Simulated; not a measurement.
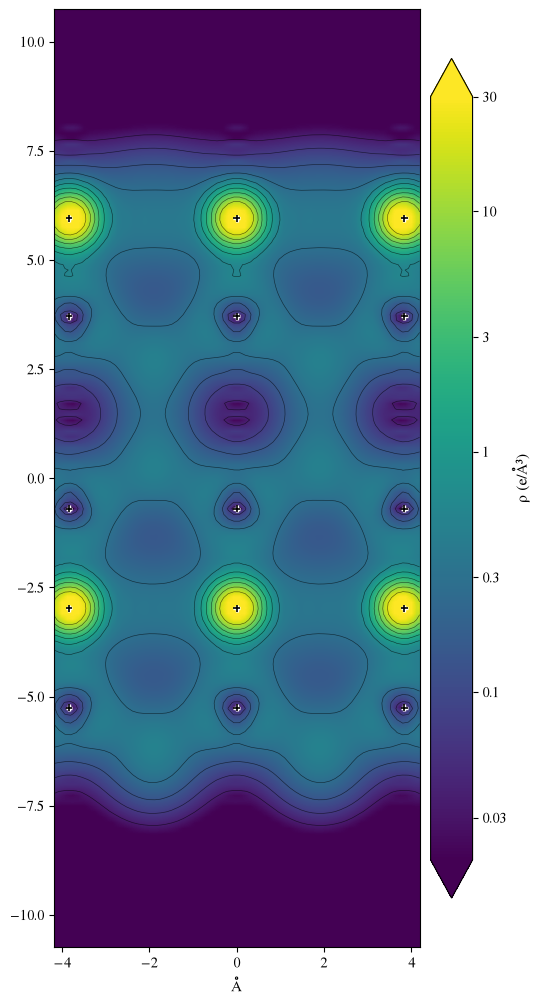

The valence pseudo-density on a plane through atoms (crosses mark nuclei in the plane).

These are results of DFT LDA, scalar-relativistic, plane waves, PAW, not measurements.

Candidates:
A. ZnO (cell charge −0.001703, with a compensating background), a = 3.25 Å, b = 3.25 Å, c = 5.20 Å, α = 90.00°, β = 90.00°, γ = 120.00°. Space group P6₃mc.
B. CoSi$_{2}$ (slab), a = 3.84 Å, b = 3.84 Å, c = 26.90 Å, α = 90.00°, β = 90.00°, γ = 120.00°. Computed without spin polarisation.
C. In$_{2}$O$_{3}$, a = 8.76 Å, b = 8.76 Å, c = 8.76 Å, α = 109.47°, β = 109.47°, γ = 109.47°. Space group Ia-3.

> Which system is this?

Candidate B: CoSi$_{2}$ on the (100) plane of the calculation cell, a cut from vacuum to vacuum, which holds Si and Co. Co–Si (2.25 Å): ρ at the midpoint is about 0.55 e/Å³. Co–Si (2.28 Å): the density is about 0.51 e/Å³ at the midpoint.

Run times: 3 timed runs behind this (inputs of 4 to 40 atoms) took 11 to 47 s of wall time each, on 4 threads of Intel Xeon 6975P-C (Granite Rapids) or Intel Xeon Platinum 8259CL (Skylake/Cascade Lake). The hosts were shared with other jobs. The program was a development build.
